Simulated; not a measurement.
## Electronic structure of CaGdAlO₄ (cell with a defect) in real space

Input

```
crystal:
  lattice:
    - [-3.6911094464, -3.6911094464, 0.0]
    - [-1.8455547232, -1.8455547232, 5.9856718935]
    - [-7.3822188927, 3.6911094464, 0.0]
  atoms:
    - { symbol: Al, position: [0.671848141, 0.0113182687, 0.6687831737] }
    - { symbol: Al, position: [0.3273152743, 0.012036118, 0.3333333333] }
    - { symbol: Al, position: [0.993981941, 0.012036118, 1.0] }
    - { symbol: Ca, position: [0.0228383479, 0.2833101557, 0.6656041401] }
    - { symbol: Ca, position: [0.6897950254, 0.2870766159, 0.3333333333] }
    - { symbol: Ca, position: [0.356461692, 0.2870766159, 1.0] }
    - { symbol: Gd, position: [0.3086716888, 0.7159899556, 0.6666666667], spin: 7.47 }
    - { symbol: Gd, position: [0.9753383555, 0.7159899556, 0.3333333333], spin: 7.47 }
    - { symbol: Gd, position: [0.6420050222, 0.7159899556, 1.0], spin: 7.47 }
    - { symbol: O, position: [0.5010552294, 0.6645562078, 0.3333333333] }
    - { symbol: O, position: [0.1677218961, 0.6645562078, 1.0] }
    - { symbol: O, position: [0.4978341132, 0.337665107, 0.6666666667] }
    - { symbol: O, position: [0.1645007798, 0.337665107, 0.3333333333] }
    - { symbol: O, position: [0.8311674465, 0.337665107, 0.0] }
    - { symbol: O, position: [0.0043315011, 0.9913369978, 0.5] }
    - { symbol: O, position: [0.6709981678, 0.9913369978, 0.1666666667] }
    - { symbol: O, position: [0.3376648344, 0.9913369978, 0.8333333333] }
    - { symbol: O, position: [0.8376648344, 0.9913369978, 0.8333333333] }
    - { symbol: O, position: [0.5043315011, 0.9913369978, 0.5] }
    - { symbol: O, position: [0.1709981678, 0.9913369978, 0.1666666667] }
    - { symbol: O, position: [0.9176996745, 0.5060069376, 0.1640186107] }
  host:
    lattice:
      - [-1.8455547232, 1.8455547232, 5.9856718935]
      - [1.8455547232, -1.8455547232, 5.9856718935]
      - [1.8455547232, 1.8455547232, -5.9856718935]
    atoms:
      - { symbol: Al, position: [0.006018059, 0.006018059, 0.0] }
      - { symbol: Ca, position: [0.643538308, 0.643538308, 0.0] }
      - { symbol: Gd, position: [0.3579949778, 0.3579949778, 0.0] }
      - { symbol: O, position: [0.8322781039, 0.8322781039, 0.0] }
      - { symbol: O, position: [0.1688325535, 0.1688325535, 0.0] }
      - { symbol: O, position: [0.4956684989, 0.9956684989, 0.5] }
      - { symbol: O, position: [0.9956684989, 0.4956684989, 0.5] }
basis:
  ecutwfc: 420
  xc_grid: 2
kpoints:
  mp_grid: { grid: [2, 2, 2], shift: [0.0, 0.0, 0.0] }
hamiltonian:
  xc: pbe
scf:
  occupations: { method: gaussian, width: 0.02 }
  lower_state_search: "off"
output:
  forces: true
  stress: false
  eigenvalues: true
  populations: true
  hubbard: { sites: [{ species: Gd, l: f }] }
  charged_corrections: { defect_position: [0.83438856, 0.66455621, 0.66666667] }
  write_density: true
  write_potential: true
  elf: true
  volumetric_format: npy
magnetization:
  spin_polarized: true
relax:
  adjacent_minimum: "off"
  f_tol: 0.03
  max_steps: 40
```

Launched as:

```sh
dft run input.yaml --threads 8 --pin off --max-ram 14336MiB --backend cpu --events-out ev --progress --plain --runs-dir out
```

The fields are those of the run's last geometry, not of the input's.

Spin-polarised.

Method: DFT PBE, scalar-relativistic, plane waves, PAW.

The density is the valence pseudo-density of a PAW calculation; it isn't the true density close to the nuclei.

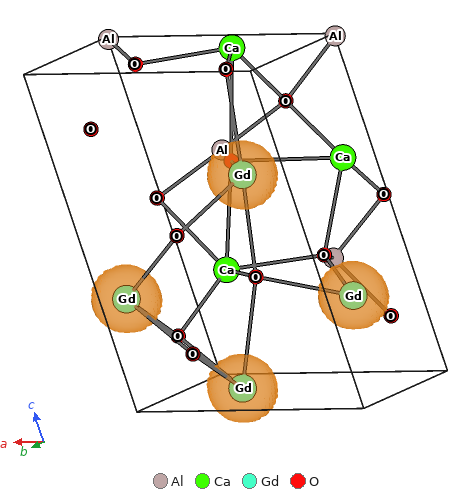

Figure 1. Isosurface of the magnetisation density (up minus down) at +0.5 e/Å³ (orange), seen at an oblique angle. Sticks mark near contacts.

### Where is the spin, and how is it ordered?

The largest spin moments sit on Gd: +6.7 μB (×3) in one cell of 21 atoms: parallel moments (a ferromagnetic arrangement) in this solution. The cell of the calculation (21 atoms) carries 21.0 μB of net spin moment.

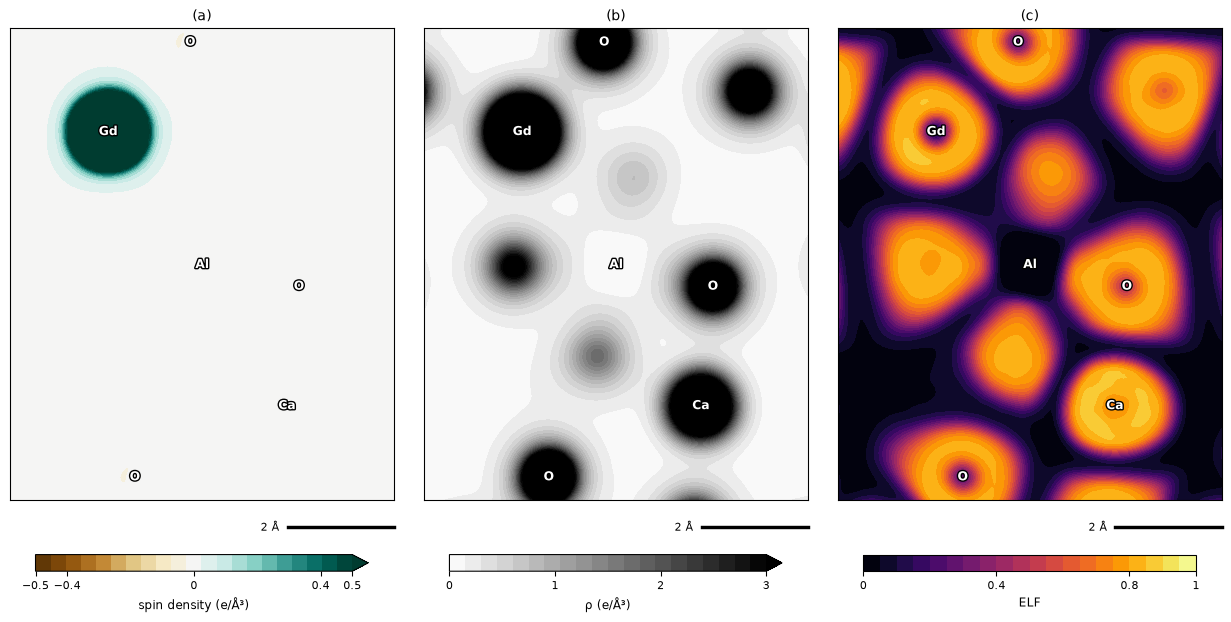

Figure 2. (a) magnetisation density (up minus down); (b) valence charge density (pseudo); (c) ELF on the (101) plane of the calculation cell.

### Describe what can be read from this map.

Atoms in the plane: Al, Ca, Gd and O. Atoms just off the plane (O, 0.3 Å away) can leave unmarked features too. Al–O (1.89 Å): ρ at the midpoint is about 0.62 e/Å³; the ELF peaks at about 0.85 in the valence shell of O, 0.7 Å from its nucleus, and is about 0.80 at the midpoint. Ca–O (2.28 Å): ρ is about 0.34 e/Å³ halfway; the ELF peaks at about 0.80 in the valence shell of O, 0.6 Å from its nucleus, and drops to about 0.10 between the two atoms (a closed-shell, largely ionic contact). Gd–O (2.28 Å): ρ is about 0.51 e/Å³ halfway; the ELF peaks at about 0.85 in the valence shell of O, 0.6 Å from its nucleus, and drops to about 0.15 between the two atoms: no shared electron pair shows on this line. Between the atoms the lowest density in this plane is 0.02 e/Å³. The features right at Ca and Gd lie inside the PAW spheres, where the map follows smoothed inner orbitals and isn't to be read closely.

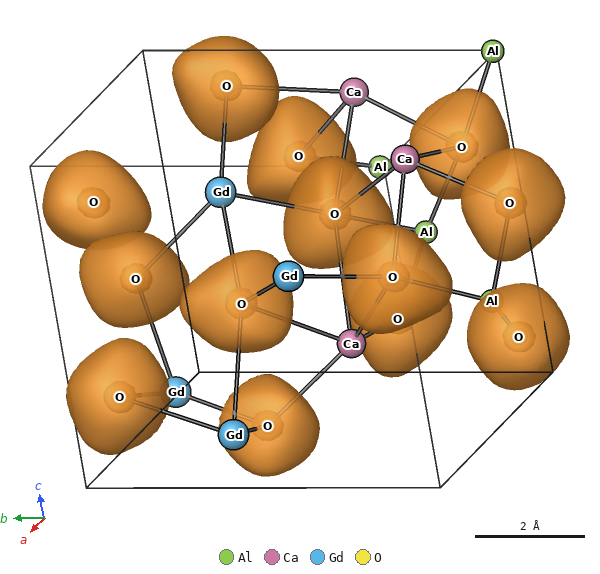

Figure 3. Isosurface of the electron localisation function at 0.6 (orange), seen at an oblique angle. Core shells and regions of very low density are left out. Sticks mark near contacts.

### What do the ELF domains correspond to?

The ELF exceeds this value in eleven regions on O in which the atom's valence shell and bonds are merged and one region wrapped around O (its valence shell), counted in one cell of 21 atoms. Regions shared between cells count once. Profiles from the grid: Al–O (1.81 Å): the ELF peaks at about 0.85 in the valence shell of O, 0.7 Å from its nucleus, and is about 0.80 at the midpoint. Gd–O (2.12 Å): the ELF peaks at about 0.80 in the valence shell of O, 0.6 Å from its nucleus, and drops to about 0.25 between the two atoms; no localised pair shows between them.

### Does the calculation make it a metal, or give it a gap?

It is gapped, with a Kohn–Sham gap of 1.8 eV at the computed k-points (the band edges may lie off the mesh, which would make the gap smaller).

The PBE relaxation behind this (21 atoms in its input) took 61 s on 8 threads of Arm Neoverse V2, with a peak memory of 1.4 GiB. The machine was shared with other jobs. The program was a development build.
